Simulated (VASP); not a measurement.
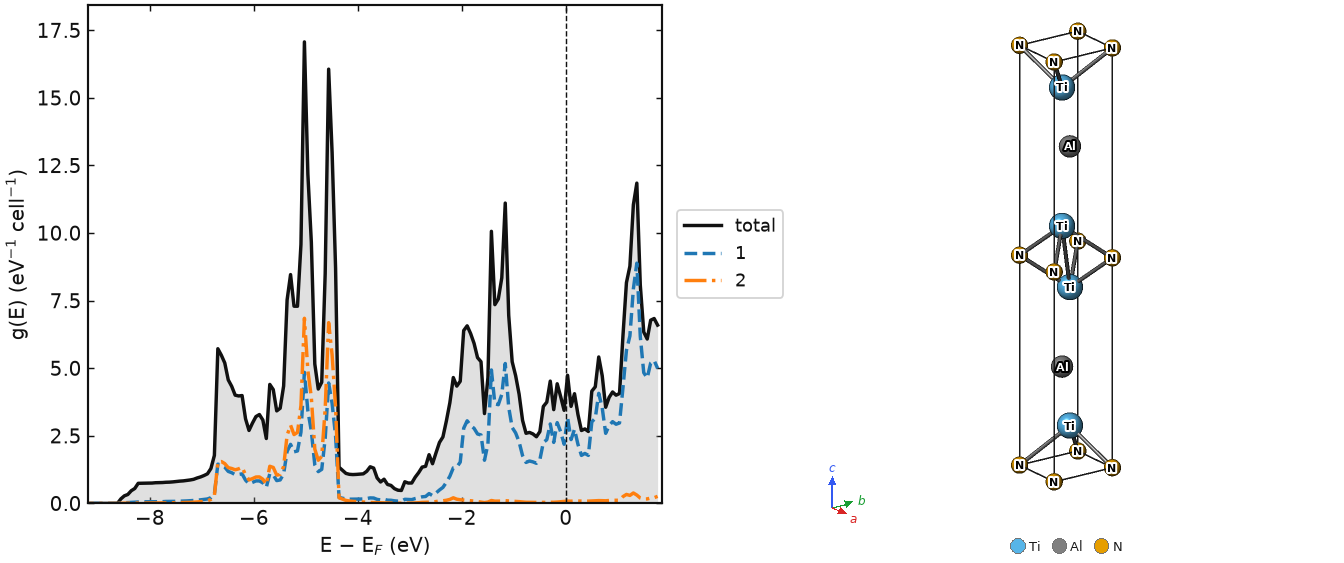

Density of states, beside the structure. Energies are counted from the Fermi level. The partial curves are projected inside the PAW spheres; the rest of the total lies in parts that aren't drawn and between the spheres.

Calculation on Ti$_{2}$AlN, space group P6_3/mmc (No. 194), 8 atoms in the cell; a = 2.966 Å, c = 13.525 Å (hexagonal axes).

Method: PBE, VASP PAW PBE potentials, release 64 (Ti_sv, Al, N), no spin polarisation, no spin-orbit coupling, 15×15×3 k mesh in the self-consistent step, 520 eV cutoff, Methfessel-Paxton smearing of 0.1 eV (VASP 6.6.1).

Question: The numbered curves are projections. Which is which? The candidates: N, Ti.

Answer: 1 is Ti; 2 is N.

Question: What is the density of states at the Fermi level?

Answer: It is a metal. The density of states at the Fermi level is about 3.9 per eV and cell (mean within 0.25 eV), or 0.48 per atom.

The density of states was taken on a 23×23×5 mesh with the tetrahedron method. The cell comes from a database of computed structures, and whether it is the stable form of this composition wasn't checked. The cell was derived from a database entry in an earlier step, so it needn't be the measured one.

Time and hardware: the VASP run behind this (8 atoms in its input) took 6.6 min (wall time) on 2 MPI ranks of Intel Xeon Platinum 8488C (Sapphire Rapids). The command was `mpirun -np 2 vasp_std > vasp.out`. The host was shared with other jobs.
